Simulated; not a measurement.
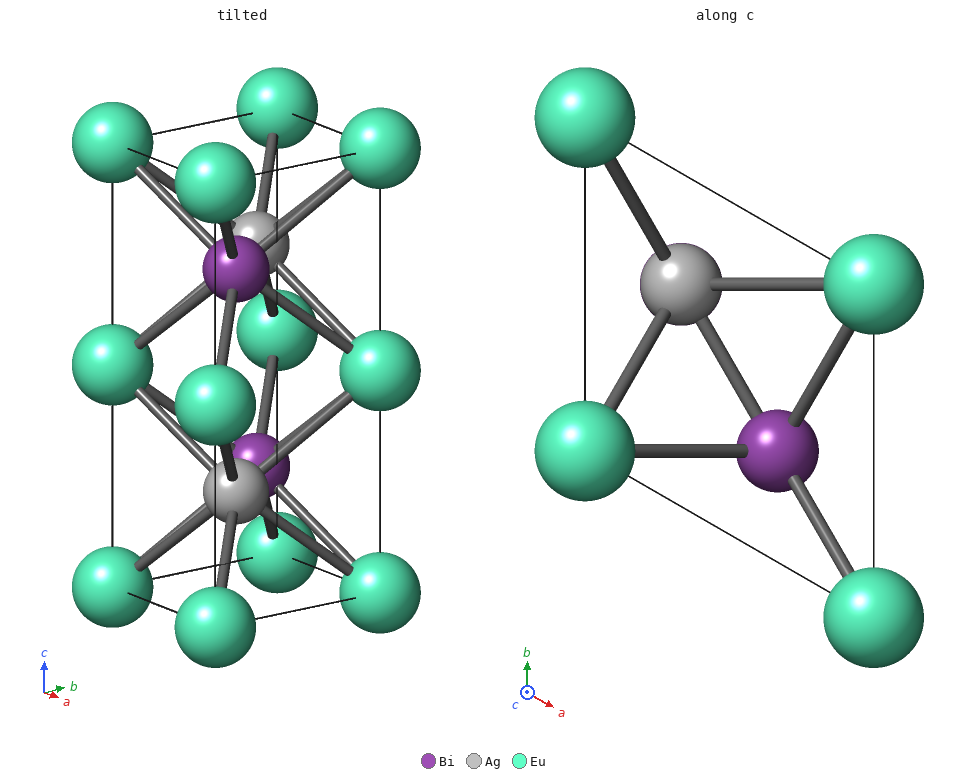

Drawn in the ball-and-stick manner and seen slightly off an axis and along the c axis. The conventional unit cell is outlined; an atom on or near a face, edge or corner is repeated at each equivalent position.

EuAgBi, space group P6_3/mmc (No. 194), a = 4.87 Å, b = 4.87 Å, c = 8.13 Å, α = 90.00°, β = 90.00°, γ = 120.00°.

Method: DFT, PAW plane waves, PBE+U; wavefunction cutoff 420 eV, k-points about 0.25 Å⁻¹ apart, Fermi-Dirac smearing of 0.054 eV, U = 4.04 eV and J = 0.65 eV on Eu f, collinear spins. The state is antiferromagnetic, in a cell of 12 atoms.

Predict the gap.

Answer. No gap: in this calculation bands cross the Fermi level.

Would the cell expand or shrink if it could?

Answer. The computed pressure is 2.7 GPa (compressed: it would expand).

The model is a structure as deposited in the Crystallography Open Database, scaled to 99.6 % of the listed volume; its atoms and cell weren't optimised. It was the input of a calculation with the program.

Cost: the run behind this (12 atoms in its input) needed 7.8 min of wall time on 2 threads (processor not recorded). The program was a development build.
